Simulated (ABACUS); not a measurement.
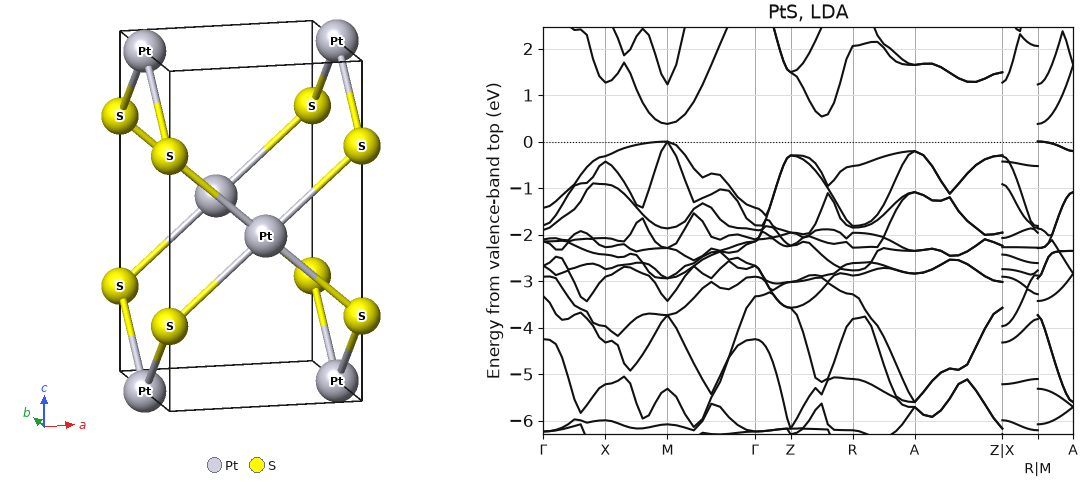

Band structure, beside the structure. Energies are counted from the top of the valence band.

System: PtS, space group P4_2/mmc (No. 131), 4 atoms in the cell; a = 3.494 Å, c = 6.116 Å (tetragonal axes).

ABACUS 3.10.1; LDA, GBRV ultrasoft 1.5 LDA, no spin polarisation, no spin-orbit coupling, 544 eV cutoff, Fermi-Dirac smearing of 0.05 eV.

Metal, semiconductor or insulator, and what is the gap?

Answer. The material is gapped. The gap along this path is 0.38 eV and direct: both edges lie at M.

What are the direct gaps at R, A and M?

Answer. The direct gaps are 2.58 eV at R, 1.85 eV at A and 0.38 eV at M.

How many bands meet at the valence-band top?

Answer. Two bands meet at the valence-band top at M: it is doubly degenerate (spin aside).

The density is read from an earlier self-consistent run, whose mesh may be coarse. Spin-orbit coupling is left out, which matters for Pt. LDA, GGA and most meta-GGA functionals understate gaps. The cell comes from a database of computed structures, and whether it is the stable form of this composition wasn't checked.

Time and hardware: a run of the ABACUS calculation behind this (4 atoms in its input, one SCF iteration) took 14 s of wall time on 4 MPI ranks of Intel Xeon 6975P-C (Granite Rapids). Launch command: `OMP_NUM_THREADS=1 mpirun -np 4 abacus > log`. The host was shared with other jobs.
